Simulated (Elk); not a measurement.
## Te: 7 runs along one coordinate

System: Te (P3₁21, 3 atoms in the cell).
Method: Kohn-Sham DFT of a periodic cell, PBEsol, APW+lo converged, no spin polarisation (Elk 11.2.3 (patched build)).

The 7 runs differ only in the geometry, by an even scaling of the cell at fixed fractional positions. The structure derives from an entry of the Crystallography Open Database.

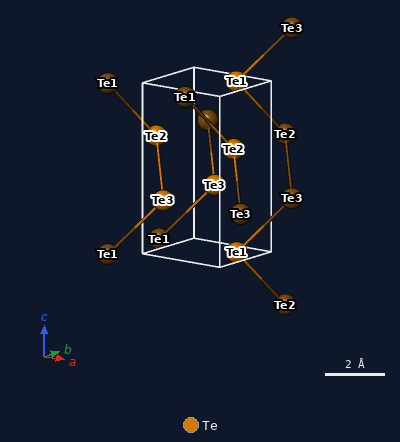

Figure 1. The structure of run 4 (ball-and-stick view of the cell of the calculation, seen slightly off an axis; neighbours outside the cell are drawn fainter; atoms are numbered from 1 in the order of the input). An atom can appear more than once, as a periodic image.

## Input of run 4
```
tasks
  0

xctype
  22

rgkmax
  10.0

gmaxvr
  20.0

lmaxapw
  10

lmaxo
  10

nrmtscf
  1.5

nxlo
  2

lorbcnd
  .true.

nempty
  8

epspot
  1e-06

epsengy
  1e-05

maxscl
  120

stype
  3

swidth
  0.001837466

tforce
  .true.

sppath
  './'

avec
  8.41684015908 0.00000000000 0.00000000000
  -4.20842007954 7.28919739744 0.00000000000
  0.00000000000 0.00000000000 11.19473756228

atoms
  1
  'Te.in'
  3
  0.7310000000 0.7310000000 0.0000000000   0.000 0.000 0.000
  0.0000000000 0.2690000000 0.6666666667   0.000 0.000 0.000
  0.2690000000 0.0000000000 0.3333333333   0.000 0.000 0.000

ngridk
  7 7 5
```

Command:
```bash
OMP_NUM_THREADS=4 elk
```

Run 2 differs from it as follows:
```diff
-  8.41684015908 0.00000000000 0.00000000000
-  -4.20842007954 7.28919739744 0.00000000000
-  0.00000000000 0.00000000000 11.19473756228
+  8.30308513116 0.00000000000 0.00000000000
+  -4.15154256558 7.19068265356 0.00000000000
+  0.00000000000 0.00000000000 11.04343877796
```

## Results, with one run withheld

```tsv
run	volume per atom (Å³)	free energy per atom, from the lowest run given (meV)	gap on the mesh (eV)
1	31.890	10.36	0.57
2	32.568	?	?
3	33.247	0.00	0.59
4	33.925	1.86	0.59
5	34.604	7.72	0.60
6	35.282	17.17	0.60
7	35.961	29.78	0.60
```

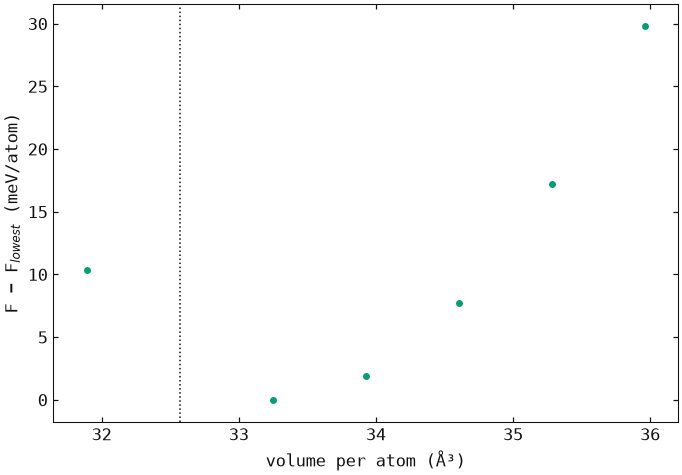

Figure 2. Free energy per atom of the runs given; the dotted line marks run 2.

What should run 2 give?

A cubic polynomial in V^(−2/3) (the Birch–Murnaghan form), fitted to the 6 runs given, misses them by at most 0.01 meV per atom. With x = V^(−2/3) − 0.09508 Å⁻², it reads F = 3.0694 − 3972.2 x + 1.2729e+06 x² + 4.9307e+06 x³ (meV per atom). At run 2 it gives 2.65 meV per atom, and the run itself gives 2.65. The fit has its minimum at 33.293 Å³ per atom, where V d²F/dV² gives 51.8 GPa. Cell shape and fractional positions are held, so this is the stiffness under even scaling; the relaxed bulk modulus wasn't computed and can be far lower in a crystal of layers, chains or molecules like this one. The gap on the mesh goes, without turning, from 0.57 eV in run 1 to 0.60 eV in run 7; run 2 has 0.58 eV. These are gaps of this functional on this mesh, which can miss the band edges; they aren't the measured gap.

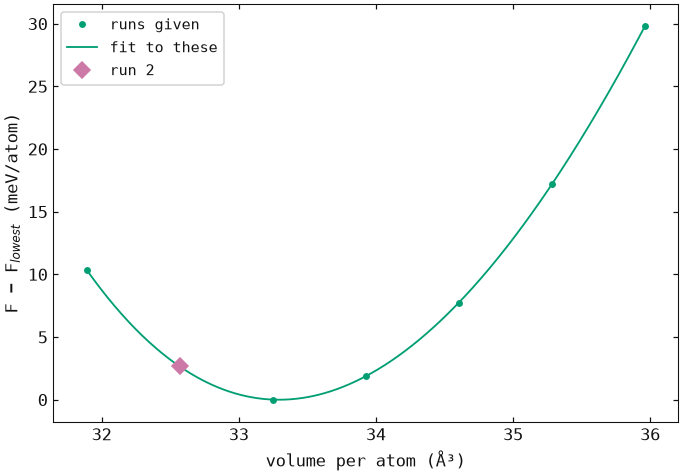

Figure 3. The fit and the withheld run.

## End of the output (run 2)
```
[...]
  species : 1 (Te)
   atom 1                    :    49.70661693     (  0.5597959636E-03)
   atom 2                    :    49.70661693     (  0.5597959636E-03)
   atom 3                    :    49.70661693     (  0.5597959636E-03)
 total in muffin-tins        :    149.1198508
 total calculated charge     :    155.9983206
 total charge                :    156.0000000
 error                       :   0.1679354117E-02

┌──────────────────────────────┐
│ Self-consistent loop stopped │
└──────────────────────────────┘

Warning : core states of species 1 leak from the muffin-tin :   0.5597959636E-03

Wrote STATE.OUT

Warning : forces can be off the total's slope at a low rgkmax or by a GGA

Forces :
 species :    1 (Te)
  atom :    1
   Hellmann-Feynman          :    -0.15840599   -0.27436722    0.00000000
   IBS                       :     0.15516189    0.26874828    0.00000000
   total force               :    -0.00324410   -0.00561894    0.00000000
   total magnitude           :     0.00648820
  atom :    2
   Hellmann-Feynman          :    -0.15840599    0.27436722    0.00000000
   IBS                       :     0.15516189   -0.26874828   -0.00000000
   total force               :    -0.00324410    0.00561894   -0.00000000
   total magnitude           :     0.00648820
  atom :    3
   Hellmann-Feynman          :     0.31681198    0.00000000   -0.00000000
   IBS                       :    -0.31032378   -0.00000000    0.00000000
   total force               :     0.00648820   -0.00000000    0.00000000
   total magnitude           :     0.00648820
```

Warnings of the run: core states of species 1 leak from the muffin-tin; forces can be off the total's slope: 2 to 8 per cent in diamond at rgkmax 7 and under, 4e-4 Ha/bohr in iron by PBE: check them with a larger rgkmax.

Timing: 7 timed runs behind this (PBEsol equation of state; inputs of 3 atoms) took 4.2 to 5.5 min of wall time each (median 4.9 min), on 4 threads of Intel Xeon Platinum 8375C (Ice Lake). The hosts were shared, so the times are rough.
